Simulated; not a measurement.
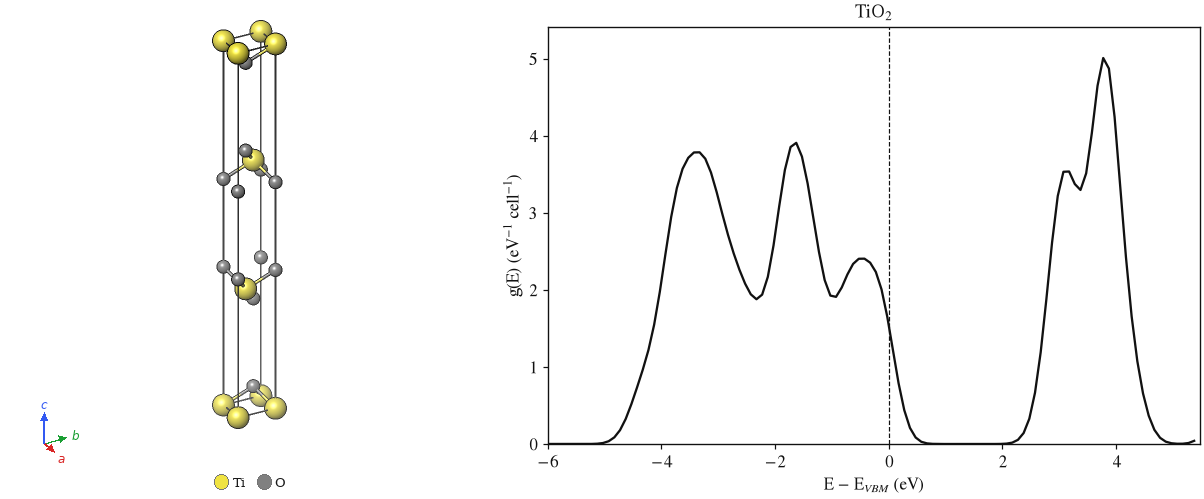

Density of states, beside the structure. Energies are counted from the top of the valence band. The DOS curve is built from the levels of the k mesh with Gaussians 0.55 eV wide, which also blur the band edges; ripples of that width can come from the mesh.

The material is TiO2, space group R-3m (No. 166), 3 atoms in the primitive cell; a = 2.995 Å, c = 20.945 Å (hexagonal axes).

Method: PBEsol, all-electron LAPW, no spin polarisation, no spin-orbit coupling, 10×10×10 k mesh.

Question: Is there a gap at the Fermi level, and how wide?

Answer: There is a gap; over the k points computed it is 2.67 eV (indirect; the smallest direct gap on the k mesh is 2.85 eV).

LDA, GGA and most meta-GGA functionals understate gaps. The cell is at −4 GPa in this functional. The usual form of TiO2 is rutile or anatase.

The PBEsol band structure behind this (3 atoms in its input) took 96 s of wall time on 2 threads of Intel Xeon at 2.5 GHz (Skylake/Cascade Lake), with a peak memory of 0.68 GiB. The host was shared, so the time is rough. The program was a development build.
